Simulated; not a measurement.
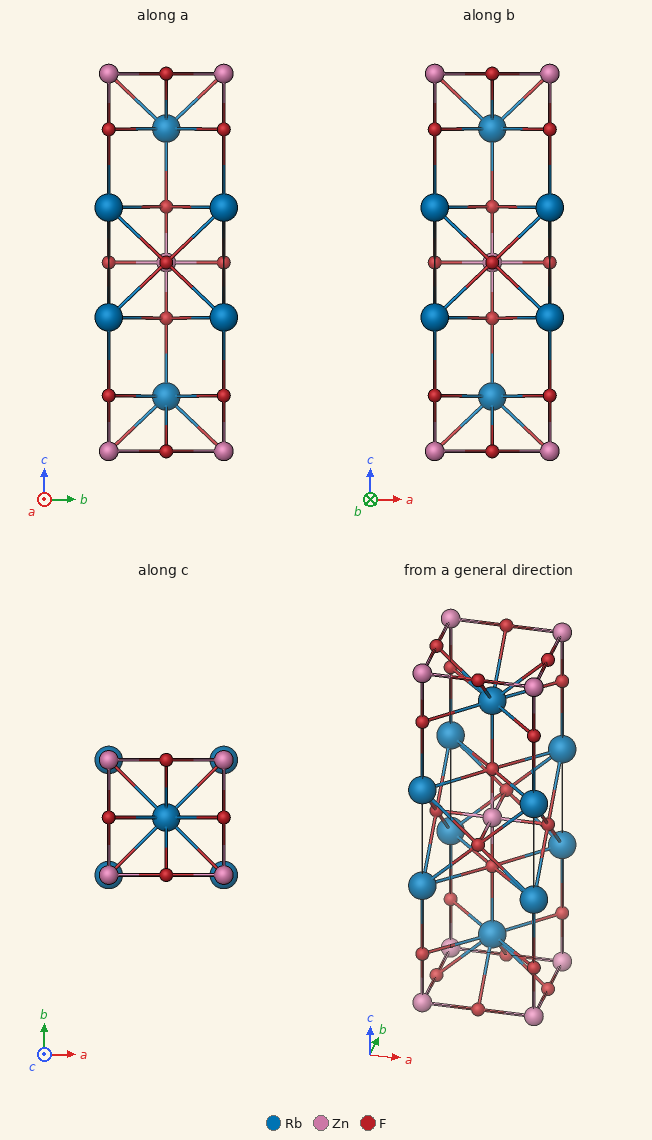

The image is a ball-and-stick drawing of a crystal, viewed along the a axis, along the b axis, along the c axis and from a general direction. The lines enclose the conventional unit cell; boundary atoms appear with their images.

Lattice parameters: a = 4.139 Å, b = 4.139 Å, c = 13.585 Å, α = 90.00°, β = 90.00°, γ = 90.00°.

Question: Read off the composition.

Answer: Rb$_{2}$ZnF$_{4}$. The cell holds 4 Rb, 2 Zn, 8 F, counting shared atoms by their share.

Question: What lattice type does the structure have?

Answer: Body-centred tetragonal.

Question: Which of the 230 space groups is it?

Answer: I4/mmm (No. 139), with Rb on 4e, Zn on 2a, F on 4e and F on 4c.

Question: What structure family is shown?

Answer: K₂NiF₄ type.

Question: Describe the connectivity.

Answer: With all bonds counted the structure is a three-dimensional framework. Leaving out the bonds to Rb, what remains is ZnF4 layers parallel to (001).

It goes back to a structure listed in the Materials Project. Atoms and cell were optimised with DFT PBEsol, scalar-relativistic, plane waves, PAW.

Cost: the PBEsol cell relaxation behind this (7 atoms in its input) took 91 s on 2 threads of Arm Neoverse V1, with a peak memory of 0.53 GiB. The command was `dft run input.yaml --threads 2 --pin off --max-ram 5120MiB --backend cpu --events-out ev --progress --plain --runs-dir out`. The host was shared, so the time is rough. The program was a development build.
